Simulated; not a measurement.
**Ti: single-point calculation (part 2 of 2)**

Ti (slab, 16 atoms in the cell); DFT PBE+D3(BJ), scalar-relativistic, plane waves, PAW, no spin polarisation; cutoff 420 eV, 4×4×1 k-mesh, Gaussian smearing of 0.1 eV. The structure derives from an entry of the Crystallography Open Database. It belongs to a series of runs on one base structure; here: the slab at its places in the relaxed adsorbed structure.

Geometry of the input (Å; fractional positions):
```
5.7729  0.0000  0.0000
-2.8865  4.9995  0.0000
0.0000  0.0000  24.8611
Ti 0.3333  0.1667  0.3218
Ti 0.3333  0.6667  0.3218
Ti 0.8333  0.1667  0.3218
Ti 0.8333  0.6667  0.3218
Ti 0.1667  0.3333  0.4138
Ti 0.1667  0.8333  0.4138
Ti 0.6667  0.3333  0.4138
Ti 0.6667  0.8333  0.4138
Ti 0.3305  0.1652  0.5100
Ti 0.3333  0.6667  0.5068
Ti 0.8348  0.1652  0.5100
Ti 0.8348  0.6695  0.5100
Ti 0.1746  0.3492  0.5976
Ti 0.1746  0.8254  0.5976
Ti 0.6667  0.3333  0.5959
Ti 0.6508  0.8254  0.5976
```

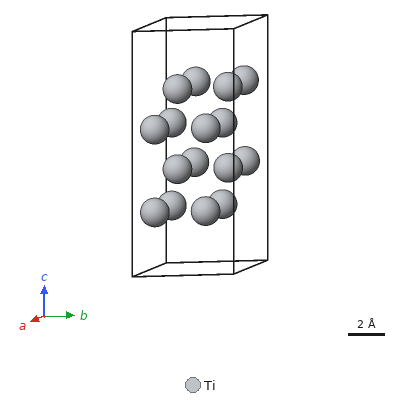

Fig. 1: The structure as given in the input (spheres-only view of the cell of the calculation, with the vacuum cut short, seen slightly off an axis). An atom can appear more than once, as a periodic image.

Output, continued
```
  k-point 1: bands = ["-54.3001", "-54.2628", "-54.2340", "-54.2194", "-54.2141", "-54.1836", "-54.1709", "-54.1534", "-54.0826", "-54.0231", "-54.0096", "-53.9995", "-53.9921", "-53.9692", "-53.9623", "-53.9590", "-30.8086", "-30.7860", "-30.7706", "-30.7616", "-30.7490", "-30.7488", "-30.7284", "-30.7247", "-30.7119", "-30.7069", "-30.6985", "-30.6648", "-30.6545", "-30.6545", "-30.4858", "-30.4829", "-30.4765", "-30.4299", "-30.4239", "-30.4149", "-30.4037", "-30.4008", "-30.3946", "-30.3877", "-30.3636", "-30.3453", "-30.3108", "-30.3090", "-30.2658", "-30.2540", "-30.2512", "-30.2404", "-30.2336", "-30.2167", "-30.2165", "-30.2014", "-30.1525", "-30.1517", "-30.1472", "-30.1447", "-30.1336", "-30.1274", "-30.1234", "-30.0777", "-30.0755", "-30.0590", "-30.0584", "-30.0026", "-2.8818", "-1.9249", "-0.7443", "-0.4763", "-0.0981", "-0.0050", "0.1124", "0.1132", "0.2909", "0.2920", "0.3295", "0.4969", "0.5079", "0.7164", "0.8077", "0.8127", "1.1629", "1.1798", "1.1927", "1.4992", "1.5506", "1.5607", "1.7310", "1.7770", "1.7977", "2.0985", "2.3628", "2.5301", "2.5360", "2.5661", "2.6303", "2.7220", "2.7378", "2.7617", "2.8296", "2.9584", "2.9814", "3.0520", "3.0804", "3.2135", "3.2457", "3.2676", "3.3321", "3.3946", "3.4147", "3.4579", "3.4580", "3.4949", "3.5121", "3.5476", "3.5706", "3.5729"]
  k-point 2: bands = ["-54.2708", "-54.2622", "-54.2397", "-54.2208", "-54.2141", "-54.2062", "-54.1710", "-54.1543", "-54.0558", "-54.0446", "-54.0058", "-53.9921", "-53.9913", "-53.9865", "-53.9622", "-53.9591", "-30.7614", "-30.7284", "-30.7223", "-30.7115", "-30.7103", "-30.7057", "-30.7006", "-30.6923", "-30.6566", "-30.6507", "-30.6469", "-30.6386", "-30.5685", "-30.5442", "-30.5328", "-30.5324", "-30.5271", "-30.4968", "-30.4775", "-30.4606", "-30.4081", "-30.4037", "-30.3763", "-30.3679", "-30.3564", "-30.3414", "-30.3157", "-30.3038", "-30.2990", "-30.2973", "-30.2934", "-30.2811", "-30.2717", "-30.2464", "-30.2321", "-30.2136", "-30.1984", "-30.1845", "-30.1718", "-30.1662", "-30.1420", "-30.1411", "-30.1087", "-30.1041", "-30.1023", "-30.1000", "-30.0444", "-30.0320", "-1.7293", "-1.7238", "-0.9011", "-0.8913", "0.1206", "0.1281", "0.3652", "0.3804", "0.5474", "0.5702", "0.7303", "0.7493", "0.7666", "0.7990", "1.3052", "1.3056", "1.4471", "1.4969", "1.5719", "1.5934", "1.6641", "1.6877", "1.8363", "1.8706", "1.9022", "1.9165", "1.9743", "1.9989", "2.1687", "2.1988", "2.2306", "2.2458", "2.3420", "2.4116", "2.5044", "2.6186", "2.6841", "2.7009", "2.7316", "2.7731", "2.8976", "2.9106", "3.0937", "3.1770", "3.2184", "3.2387", "3.2684", "3.3327", "3.3450", "3.3813", "3.6274", "3.7060"]
  k-point 3: bands = ["-54.2770", "-54.2455", "-54.2418", "-54.2382", "-54.2072", "-54.1956", "-54.1840", "-54.1498", "-54.0609", "-54.0308", "-54.0194", "-53.9967", "-53.9859", "-53.9760", "-53.9722", "-53.9556", "-30.7642", "-30.7336", "-30.7101", "-30.7044", "-30.7020", "-30.6986", "-30.6946", "-30.6869", "-30.6676", "-30.6390", "-30.6323", "-30.6295", "-30.6226", "-30.6102", "-30.5549", "-30.5370", "-30.4864", "-30.4690", "-30.4631", "-30.4319", "-30.4274", "-30.3944", "-30.3733", "-30.3670", "-30.3543", "-30.3467", "-30.3438", "-30.3266", "-30.3104", "-30.3036", "-30.2926", "-30.2818", "-30.2544", "-30.2333", "-30.2283", "-30.2248", "-30.1829", "-30.1640", "-30.1610", "-30.1582", "-30.1533", "-30.1199", "-30.1162", "-30.1018", "-30.0946", "-30.0908", "-30.0842", "-30.0412", "-2.0725", "-1.1789", "-0.7854", "-0.7776", "-0.1644", "-0.1596", "-0.0595", "0.5605", "0.5708", "0.6311", "0.7332", "0.8105", "1.0768", "1.1046", "1.1441", "1.2032", "1.3126", "1.4482", "1.4737", "1.6378", "1.6746", "1.7518", "1.7698", "1.7739", "1.7946", "1.8477", "1.9783", "2.1029", "2.1467", "2.1778", "2.2717", "2.3046", "2.3945", "2.4298", "2.4456", "2.5425", "2.7437", "2.7655", "2.7880", "2.8089", "2.8759", "2.9406", "2.9926", "3.0755", "3.0851", "3.1582", "3.3322", "3.3397", "3.4629", "3.5942", "3.6272", "3.8039"]
```

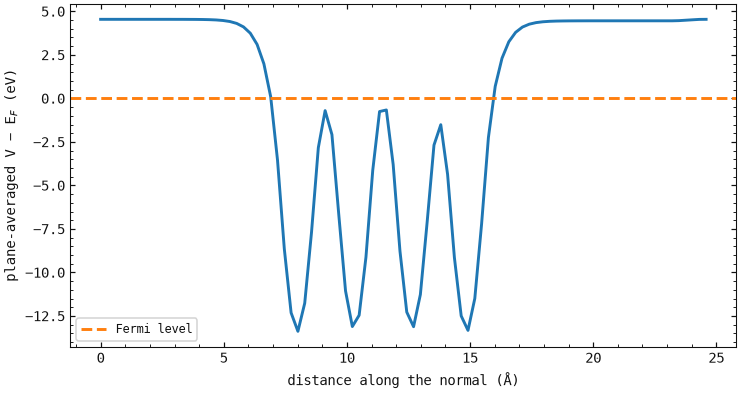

Fig. 2: Plane average of the electrostatic potential energy of an electron across the cell, from the Fermi level. The vacuum level lies 4.46 eV above the Fermi level on the upper side and 4.54 eV on the lower.

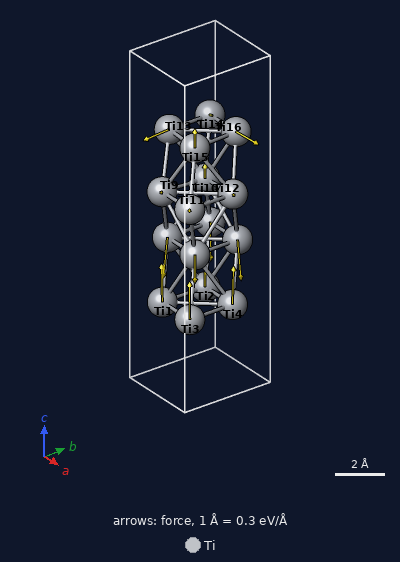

Fig. 3: Forces on the atoms as yellow arrows (ball-and-stick view of the cell of the calculation, with the vacuum cut short, seen slightly off an axis; atoms are numbered from 1 in the order of the input). The largest act on Ti5, Ti6, Ti8 (0.53 eV/Å); Ti1, Ti3, Ti4 (0.50 eV/Å); Ti2 (0.42 eV/Å); Ti7, Ti13, Ti14, Ti16 (0.38 eV/Å), among others. The geometry is not a stationary point of this energy.

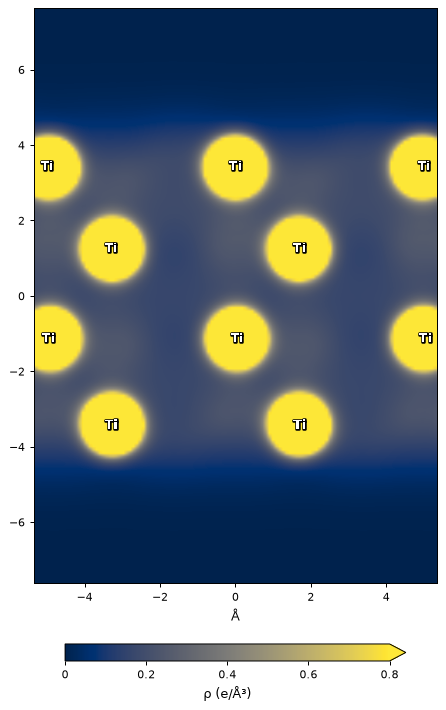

Fig. 4: Valence electron density on the (110) plane of the calculation cell, a cut from vacuum to vacuum. Ti–Ti (2.76 Å): the density is about 0.23 e/Å³ at the midpoint. Ti–Ti (2.83 Å): the density is about 0.21 e/Å³ at the midpoint. Ti–Ti (2.91 Å): ρ at the midpoint is about 0.19 e/Å³. The density dies away to nearly zero in the vacuum. The plotted fields are those of the smooth pseudo-waves, so they aren't physical inside the PAW spheres.

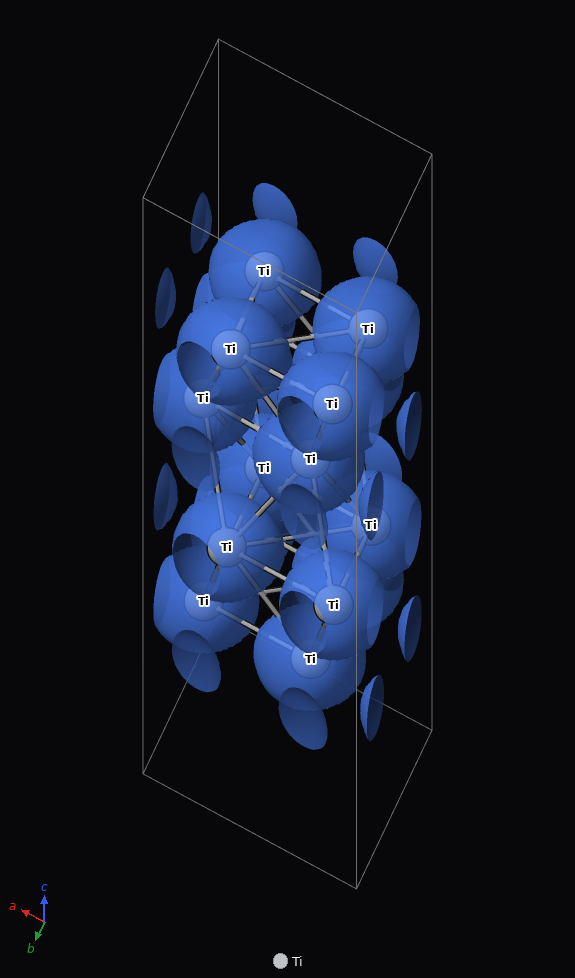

Fig. 5: Isosurface of the valence pseudo-density at 0.3 e/Å³ (blue), seen at an oblique angle. Sticks mark near contacts. At this value the density breaks into separate islands; it holds about 80 % of the electrons treated as valence (semicore included). It is pinched off along the Ti–Ti (2.72 Å), Ti–Ti (2.76 Å), Ti–Ti (2.83 Å) and Ti–Ti (2.89 Å) contacts. On the grid the lowest density along these lines, outside the cores, is 0.24 e/Å³ (Ti–Ti, 2.72 Å), 0.23 e/Å³ (Ti–Ti, 2.76 Å), 0.21 e/Å³ (Ti–Ti, 2.83 Å) and 0.2 e/Å³ (Ti–Ti, 2.89 Å).

Summary

```csv
quantity,value
outcome,converged
electrons treated,192
free energy,−39994.7126 eV
"work function, top face",4.46 eV
"work function, bottom face",4.54 eV
Fermi energy,2.527 eV
gap on the k-point mesh,none (metallic)
work function (upper face),4.46 eV
largest force (length of the vector),0.530 eV/Å
wall time,4.8 s (CPU time 35 s)
peak memory,1.6 GiB
```

Hardware: 8 threads of Arm Neoverse V1. The host was shared with other jobs. The program was a development build.
